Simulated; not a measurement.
**C28O: nudged elastic band (part 3 of 3)**

The same run, continued: C28O (defect cell, 29 atoms in the cell); DFT PBE, scalar-relativistic, plane waves, PAW, no spin polarisation; cutoff 420 eV, 4×4×4 k-mesh, Gaussian smearing of 0.1 eV. The structure derives from a Materials Project entry. It belongs to a series of runs on one base structure; here: climbing-image band for the jump of O by 1.21 A.

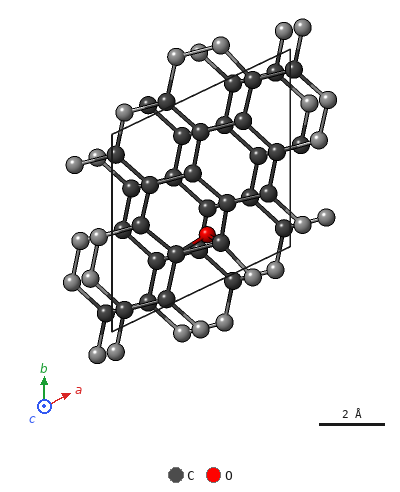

Fig. 1: The input geometry (ball-and-stick view of the cell of the calculation, along the c axis; neighbours outside the cell are drawn fainter).

**The last band as extended XYZ, continued**
```
29
Lattice="-4.9330 -4.2721 0.0000 1.2333 -6.4082 0.0000 -1.2333 -3.5601 8.5757" Properties=species:S:1:pos:R:3:forces:R:3 image=2 energy=-7589.78696
C    -3.7044  -12.0785    6.7623    0.0106   0.0007  -0.0021
C    -4.9123   -9.9616    6.8269    0.0000   0.0012  -0.0049
C    -2.4450   -9.9615    6.8099   -0.0030   0.0002   0.0038
C    -3.6858   -7.8569    6.7650   -0.0025   0.0040  -0.0126
C    -1.2159   -7.8258    6.8061   -0.0019   0.0000  -0.0019
C    -2.4175   -5.6786    6.7614   -0.0066   0.0010  -0.0004
C    -1.2154   -3.5504    6.8055    0.0009  -0.0004  -0.0004
C    -2.4544   -8.5540    6.8030    0.0098  -0.0004   0.0004
C    -3.6803   -6.4010    6.4463   -0.0009   0.0200   0.0327
C    -1.2113   -6.3953    6.8067   -0.0093   0.0016   0.0001
C    -2.4283   -4.2600    6.7998   -0.0013  -0.0100  -0.0012
C    -4.9075   -8.5409    6.8089   -0.0054  -0.0001   0.0016
C     0.0066   -8.5229    6.7997    0.0061   0.0019  -0.0008
C    -3.6854  -10.6734    6.8100    0.0030  -0.0071  -0.0016
C    -4.9180   -5.6912    2.0494    0.0001   0.0001  -0.0003
C     0.0142   -5.6907    2.0558    0.0000  -0.0001  -0.0001
C    -2.4526   -9.9629    2.0549   -0.0001   0.0000  -0.0001
C    -3.6856   -7.8257    2.0495    0.0000   0.0002  -0.0004
C    -1.2191   -7.8265    2.0548    0.0001   0.0002  -0.0002
C    -2.4533   -5.6911    2.0494    0.0001  -0.0003  -0.0002
C    -1.2190   -3.5547    2.0549    0.0004   0.0002   0.0000
C    -2.4528   -8.5383    2.0534   -0.0005   0.0003   0.0003
C    -3.6856   -6.4026    2.0448    0.0001  -0.0003  -0.0012
C    -1.2199   -6.4023    2.0539   -0.0003   0.0001   0.0002
C    -2.4526   -4.2673    2.0535    0.0001  -0.0003   0.0000
C     0.0148   -4.2661    2.0541    0.0005   0.0004   0.0001
C    -1.2184   -2.1304    2.0533    0.0004   0.0001   0.0003
C    -3.6855  -10.6756    2.0539    0.0001  -0.0005   0.0002
O    -3.6799   -6.3420    5.0390   -0.0005  -0.0126  -0.0112
29
Lattice="-4.9330 -4.2721 0.0000 1.2333 -6.4082 0.0000 -1.2333 -3.5601 8.5757" Properties=species:S:1:pos:R:3:forces:R:3 image=3 energy=-7590.05739
C    -3.6756  -12.0845    6.6047    0.1010  -0.0666  -0.5034
C    -4.8904   -9.9534    6.8257    0.0982  -0.0269  -0.0062
C    -2.4385   -9.9632    6.8088    0.0557  -0.0569  -0.0011
C    -3.6635   -7.8579    6.7871    0.0958  -0.0543   0.0757
C    -1.1989   -7.8265    6.7988    0.0795  -0.0481  -0.0272
C    -2.3889   -5.6764    6.7842    0.1233  -0.0332   0.0730
C    -1.2087   -3.5443    6.7976    0.0431  -0.0277  -0.0285
C    -2.4428   -8.5455    6.8264    0.0688  -0.0196   0.0788
C    -3.6380   -6.4108    6.5002    0.1425  -0.0912   0.1557
C    -1.1983   -6.3856    6.8131    0.0738  -0.0216   0.0191
C    -2.4197   -4.2598    6.8023    0.0504  -0.0481   0.0097
C    -4.8932   -8.5312    6.8145    0.0757  -0.0173   0.0189
C     0.0070   -8.5288    6.7523    0.0352  -0.0681  -0.1610
C    -3.6667  -10.6511    6.7708    0.0844   0.0283  -0.1304
C    -4.9258   -5.6761    2.0499   -0.0016   0.0013   0.0015
C     0.0069   -5.6758    2.0562    0.0002   0.0003   0.0015
C    -2.4599   -9.9483    2.0550   -0.0001  -0.0002   0.0005
C    -3.6931   -7.8111    2.0510   -0.0006  -0.0006   0.0051
C    -1.2262   -7.8118    2.0552    0.0005   0.0000   0.0013
C    -2.4603   -5.6761    2.0514    0.0010   0.0009   0.0067
C    -1.2263   -3.5398    2.0559   -0.0002   0.0006   0.0031
C    -2.4600   -8.5237    2.0538    0.0003  -0.0006   0.0018
C    -3.6931   -6.3877    2.0475   -0.0005   0.0006   0.0085
C    -1.2269   -6.3876    2.0549    0.0008   0.0000   0.0037
C    -2.4598   -4.2521    2.0547    0.0004   0.0012   0.0041
C     0.0071   -4.2514    2.0550   -0.0010  -0.0002   0.0033
C    -1.2258   -2.1156    2.0540    0.0000   0.0003   0.0028
C    -3.6929  -10.6607    2.0540   -0.0003   0.0002   0.0006
O    -4.0312   -6.1654    5.1510   -1.1264   0.5475   0.3824
29
Lattice="-4.9330 -4.2721 0.0000 1.2333 -6.4082 0.0000 -1.2333 -3.5601 8.5757" Properties=species:S:1:pos:R:3:forces:R:3 image=4 energy=-7590.44542
C    -3.6802  -12.0354    6.4684    0.0003   0.0022   0.0014
C    -4.8720   -9.9078    6.7912    0.0017   0.0089   0.0010
C    -2.4216   -9.9250    6.7588   -0.0103   0.0044   0.0014
C    -3.6442   -7.8149    6.7254   -0.0020  -0.0041   0.0009
C    -1.1857   -7.7885    6.7676   -0.0071   0.0121   0.0004
C    -2.3739   -5.6392    6.7067   -0.0030   0.0064   0.0015
C    -1.1908   -3.5034    6.7366   -0.0074   0.0091   0.0001
C    -2.4253   -8.5030    6.7915    0.0031  -0.0040  -0.0001
C    -3.6170   -6.3754    6.4684   -0.0007   0.0013   0.0011
C    -1.1785   -6.3501    6.7673    0.0023  -0.0130  -0.0005
C    -2.4068   -4.2270    6.7363    0.0088  -0.0038  -0.0007
C    -4.8757   -8.4857    6.7588    0.0064  -0.0087   0.0004
C     0.0098   -8.4992    6.7074    0.0065  -0.0153  -0.0013
C    -3.6530  -10.5959    6.7251    0.0019   0.0006   0.0006
C    -4.9389   -5.6978    2.0989    0.0012   0.0001   0.0001
C    -0.0059   -5.6977    2.1072   -0.0003   0.0005   0.0002
C    -2.4728   -9.9701    2.1061   -0.0004  -0.0017  -0.0004
C    -3.7060   -7.8331    2.1035    0.0012  -0.0014  -0.0007
C    -1.2390   -7.8337    2.1059   -0.0006   0.0003   0.0001
C    -2.4731   -5.6978    2.1040    0.0000   0.0010  -0.0001
C    -1.2393   -3.5616    2.1074    0.0009   0.0007  -0.0001
C    -2.4728   -8.5457    2.1058   -0.0008   0.0018   0.0000
C    -3.7060   -6.4095    2.0988   -0.0009   0.0014   0.0002
C    -1.2396   -6.4095    2.1067    0.0003  -0.0001   0.0003
C    -2.4727   -4.2738    2.1069   -0.0011  -0.0006  -0.0005
C    -0.0060   -4.2734    2.1072   -0.0003  -0.0001  -0.0003
C    -1.2387   -2.1374    2.1039   -0.0007  -0.0006  -0.0001
C    -3.7058  -10.6824    2.1036    0.0009   0.0012   0.0000
O    -4.2653   -6.0018    5.2107    0.0002   0.0014  -0.0046
```

The run was set up as follows.

**The input**
```yaml
crystal:
  lattice:
    - [-4.9330325265, -4.2721314856, 0.0]
    - [1.2332581316, -6.4081972285, 0.0]
    - [-1.2332581316, -3.5601095714, 8.5756686354]
  atoms:
    - { symbol: C, position: [0.7903219724, 0.9351885131, 0.7842409163] }
    - { symbol: C, position: [0.9254898971, 0.5115804071, 0.7919182019] }
    - { symbol: C, position: [0.497391609, 0.7977089637, 0.7855474799] }
    - { symbol: C, position: [0.6471795179, 0.3732588902, 0.7820620528] }
    - { symbol: C, position: [0.2128959412, 0.6518883259, 0.7881370325] }
    - { symbol: C, position: [0.3606672834, 0.2374282455, 0.7542706219] }
    - { symbol: C, position: [0.0699372653, 0.0803563236, 0.7891590775] }
    - { symbol: C, position: [0.4533360984, 0.6063083505, 0.7855084732] }
    - { symbol: C, position: [0.6109283929, 0.1874222953, 0.7542712442] }
    - { symbol: C, position: [0.1612909851, 0.4697046962, 0.7842050582] }
    - { symbol: C, position: [0.3058211446, 0.0330915653, 0.7821483875] }
    - { symbol: C, position: [0.8783870673, 0.3212816731, 0.7891236524] }
    - { symbol: C, position: [0.0209853282, 0.8881545467, 0.7919511383] }
    - { symbol: C, position: [0.7360970257, 0.7503972158, 0.7881377224] }
    - { symbol: C, position: [0.9652429144, 0.1082167483, 0.2452918724] }
    - { symbol: C, position: [0.1080833973, 0.6794023574, 0.2457220097] }
    - { symbol: C, position: [0.679489098, 0.9651089217, 0.2457395987] }
    - { symbol: C, position: [0.8224380579, 0.5366072577, 0.2453443696] }
    - { symbol: C, position: [0.3938426656, 0.8222387196, 0.245588513] }
    - { symbol: C, position: [0.5370079898, 0.3939951284, 0.2447502784] }
    - { symbol: C, position: [0.2510065975, 0.2508908632, 0.2455727118] }
    - { symbol: C, position: [0.6318959992, 0.7746196935, 0.2456841585] }
    - { symbol: C, position: [0.7750142515, 0.3464100582, 0.2447438514] }
    - { symbol: C, position: [0.3463863645, 0.6318184499, 0.2452944558] }
    - { symbol: C, position: [0.4891970539, 0.203395676, 0.2453283926] }
    - { symbol: C, position: [0.0604084062, 0.4889584693, 0.2456591033] }
    - { symbol: C, position: [0.2033305813, 0.0604015341, 0.2455503335] }
    - { symbol: C, position: [0.9175727189, 0.9175367808, 0.2457199292] }
    - { symbol: O, position: [0.5347388461, 0.2612248519, 0.6076091878] }
basis:
  ecutwfc: 420
  xc_grid: 2
kpoints:
  mp_grid: { grid: [4, 4, 4], shift: [0.0, 0.0, 0.0] }
hamiltonian:
  xc: pbe
scf:
  occupations: { method: gaussian, width: 0.1 }
output:
  forces: true
neb:
  images: 3
  f_tol: 0.05
  max_iterations: 70
  order_check: false
  final_atoms:
    - { symbol: C, position: [0.790490992, 0.9320958548, 0.7542706219] }
    - { symbol: C, position: [0.9138686368, 0.4969184685, 0.7919182019] }
    - { symbol: C, position: [0.4899358433, 0.7843245126, 0.7881370325] }
    - { symbol: C, position: [0.633105741, 0.3617505439, 0.7842409163] }
    - { symbol: C, position: [0.2034044764, 0.6413658367, 0.7891590775] }
    - { symbol: C, position: [0.340356682, 0.2186080893, 0.7820620528] }
    - { symbol: C, position: [0.0622090902, 0.0688201805, 0.7855474799] }
    - { symbol: C, position: [0.4417661296, 0.5924138996, 0.7919511383] }
    - { symbol: C, position: [0.5902352105, 0.1823569643, 0.7542712442] }
    - { symbol: C, position: [0.1540647501, 0.4498156387, 0.7891236524] }
    - { symbol: C, position: [0.2977042207, 0.0247646698, 0.7855084732] }
    - { symbol: C, position: [0.868225179, 0.3075255971, 0.7881377224] }
    - { symbol: C, position: [0.0217960454, 0.8772497161, 0.7821483875] }
    - { symbol: C, position: [0.7276564033, 0.7327195565, 0.7842050582] }
    - { symbol: C, position: [0.9671037464, 0.1084365612, 0.2447502784] }
    - { symbol: C, position: [0.1096493785, 0.6795119687, 0.2457220097] }
    - { symbol: C, position: [0.6811872447, 0.965271237, 0.245588513] }
    - { symbol: C, position: [0.8241056078, 0.5366714858, 0.2452918724] }
    - { symbol: C, position: [0.3953869704, 0.8224351689, 0.2455727118] }
    - { symbol: C, position: [0.5384674576, 0.3938666293, 0.2453443696] }
    - { symbol: C, position: [0.2525195245, 0.2509176695, 0.2457395987] }
    - { symbol: C, position: [0.6335746939, 0.7747591527, 0.2455503335] }
    - { symbol: C, position: [0.7766889817, 0.3464428229, 0.2447438514] }
    - { symbol: C, position: [0.347831164, 0.6318369776, 0.2456591033] }
    - { symbol: C, position: [0.4906572917, 0.2033245706, 0.2456841585] }
    - { symbol: C, position: [0.0620277139, 0.4890012904, 0.2457199292] }
    - { symbol: C, position: [0.2049360203, 0.0606256253, 0.2453283926] }
    - { symbol: C, position: [0.9193578727, 0.9178149359, 0.2452944558] }
    - { symbol: O, position: [0.7392842571, 0.1061674175, 0.6076091878] }
```

Launched with:
```bash
dft run input.yaml --threads 4 --pin off --max-ram 10240MiB --backend cpu --events-out ev --progress --plain --runs-dir out
```

**Key numbers**

| quantity | value |
| --- | --- |
| outcome | converged |
| highest image above the start | 0.658 eV |
| highest image above the end | 0.658 eV |
| electrons treated | 118 |
| hardware | 4 threads of Intel Xeon (Granite Rapids), 12 GiB of memory available, shared host |
| wall time | 5.1 min (CPU time 16 min) |
| peak memory | 3.3 GiB |

**Notes**

The order of the saddle point was not checked.
